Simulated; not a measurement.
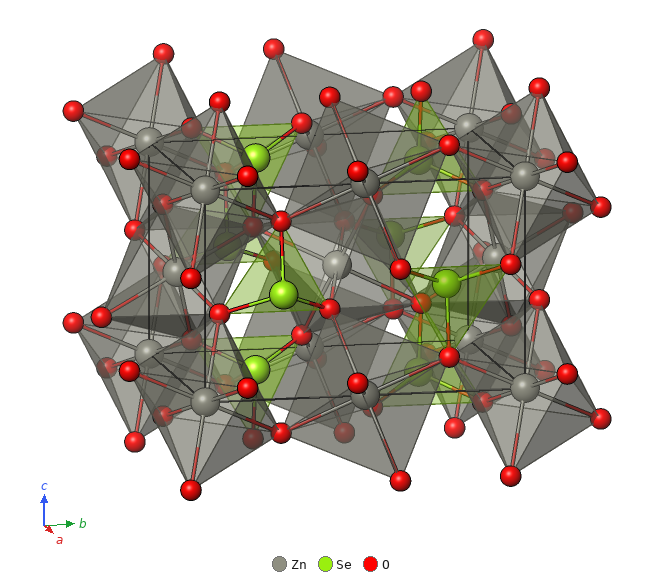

An orthographic polyhedral view of the structure, slightly off an axis. The parallelepiped is the conventional unit cell. Some neighbours outside the box are added.

ZnSeO3, space group Pnma (No. 62), a = 5.929 Å, b = 7.660 Å, c = 5.046 Å, α = 90.00°, β = 90.00°, γ = 90.00°. Source of the structure: a structure listed in the Materials Project. Earlier steps of the study may have refined or changed the cell and positions. It went into a calculation with the program.

This one geometry was computed with an electronic-structure code (DFT, plane waves, PAW) at five levels of theory: PBE with spin-orbit coupling, r2SCAN, PBE0, HSE06 and PBE. It was relaxed beforehand with r2SCAN.

> Which level gives the highest pressure at this volume, and what does that say about its equilibrium volume?

Highest: PBE with spin-orbit coupling (6.8 GPa) and PBE (6.8 GPa), which points to the largest equilibrium volume. Lowest, with the smallest volume: PBE0 (-0.9 GPa) and HSE06 (-0.7 GPa). Levels within 0.5 GPa of each other can't be told apart.

> How does the band gap change with the level of theory?

PBE with spin-orbit coupling: a gap of 3.67 eV, indirect; PBE: a gap of 3.68 eV, indirect; r2SCAN: a gap of 4.19 eV, indirect; HSE06: a gap of 5.17 eV, indirect; PBE0: a gap of 5.91 eV, indirect.

> Collect the results in a table.

| level | cutoff (eV) | k-mesh of the run's cell | gap (eV) | pressure (GPa) |
| --- | --- | --- | --- | --- |
| PBE with spin-orbit coupling | 420 | 4×4×6 | 3.67 | 6.8 |
| r2SCAN | 500 | 4×4×6 | 4.19 | 0.0 |
| PBE0 | 420 | 4×2×4 | 5.91 | -0.9 |
| HSE06 | 420 | 4×2×4 | 5.17 | -0.7 |
| PBE | 420 | 4×4×6 | 3.68 | 6.8 |

Gaps are taken on the k-mesh, the band path or extra points of each run.

Run times: 5 timed runs behind this (inputs of 20 atoms) took 14 s to 3.1 min of wall time each (median 22 s), on one NVIDIA H100 GPU, with 2 threads of AMD EPYC 7R13 (Zen 3). For example: r2SCAN single point, 14 s; PBE band structure, 20 s; PBE0 single point, 2.7 min; HSE06 single point, 3.1 min. This isn't a like-for-like benchmark. The hosts were shared, and the program was a development build.
